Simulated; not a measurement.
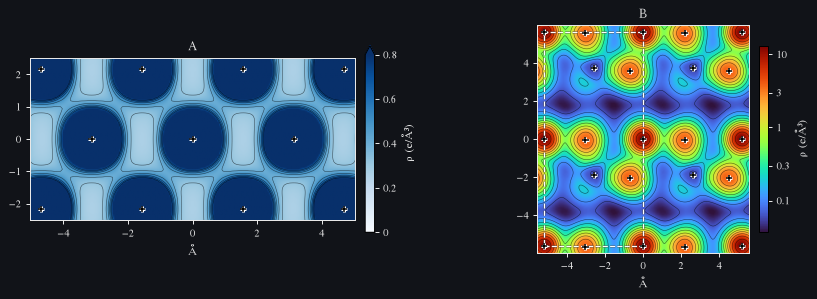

The valence electron density of 2 systems, each on a plane through atoms (crosses mark nuclei in the plane).

Method: DFT PBEsol, scalar-relativistic, plane waves, PAW.

System 1: Al2InN3, the (110) plane of the conventional cell. Space group Cmc2₁; a structure from a database of computed crystals, not necessarily the ambient phase.

```cif
data_structure
_symmetry_space_group_name_H-M 'P 1'
_symmetry_Int_Tables_number 1
_cell_length_a 9.7572
_cell_length_b 5.6109
_cell_length_c 5.2074
_cell_angle_alpha 90.000
_cell_angle_beta 90.000
_cell_angle_gamma 90.000
_cell_volume 285.09
loop_
_atom_site_label
_atom_site_type_symbol
_atom_site_fract_x
_atom_site_fract_y
_atom_site_fract_z
_atom_site_occupancy
Al1 Al 0.17148 0.16352 0.49166 1
Al2 Al 0.67148 0.66352 0.49166 1
Al3 Al 0.32852 0.66352 0.49166 1
Al4 Al 0.82852 0.16352 0.49166 1
Al5 Al 0.32852 0.33648 0.99166 1
Al6 Al 0.82852 0.83648 0.99166 1
Al7 Al 0.17148 0.83648 0.99166 1
Al8 Al 0.67148 0.33648 0.99166 1
In1 In 0.00000 0.67784 0.48716 1
In2 In 0.50000 0.17784 0.48716 1
In3 In 0.00000 0.32216 0.98716 1
In4 In 0.50000 0.82216 0.98716 1
N1 N 0.18439 0.14900 0.85624 1
N2 N 0.68439 0.64900 0.85624 1
N3 N 0.31561 0.64900 0.85624 1
N4 N 0.81561 0.14900 0.85624 1
N5 N 0.31561 0.35100 0.35624 1
N6 N 0.81561 0.85100 0.35624 1
N7 N 0.18439 0.85100 0.35624 1
N8 N 0.68439 0.35100 0.35624 1
N9 N 0.00000 0.70001 0.90504 1
N10 N 0.50000 0.20001 0.90504 1
N11 N 0.00000 0.29999 0.40504 1
N12 N 0.50000 0.79999 0.40504 1
```

System 2: Mo, the (101) plane of the conventional cell. Space group I4/mmm; changed on purpose from its base cell (strain -0.0400 x Voigt [0, 1, 0, 0, 0, 0], atoms carried along); computed pressure about 13 GPa in this cell; computed without spin polarisation.

```
CELL_PARAMETERS angstrom
0.00000 0.00000 3.12931
3.12931 0.00000 0.00000
0.00000 3.00413 0.00000
ATOMIC_POSITIONS crystal
Mo 0.00000 0.00000 0.00000
Mo 0.50000 0.50000 0.50000
```

Which map belongs to which system?

Panel A is system 2, Mo: the plane holds Mo. Mo–Mo (2.67 Å): the density is about 0.41 e/Å³ at the midpoint. Panel B is system 1, Al2InN3: the plane holds Al, In and N. Al–N (1.90 Å): ρ at the midpoint is about 0.67 e/Å³.

Wall-clock times: PBEsol single point, 30 s on one thread of Intel Xeon at 2.5 GHz (Skylake/Cascade Lake); PBEsol cell relaxation (12 atoms), 62 s on 4 threads of Intel Xeon at 2.7 GHz. Launch command of the longer: `dft run input.yaml --threads 4 --pin off --max-ram 12288MiB --backend cpu --events-out ev --progress --plain --runs-dir out`. Each time covers all that its run computed. The hosts were shared, so the times are rough. The program was a development build.
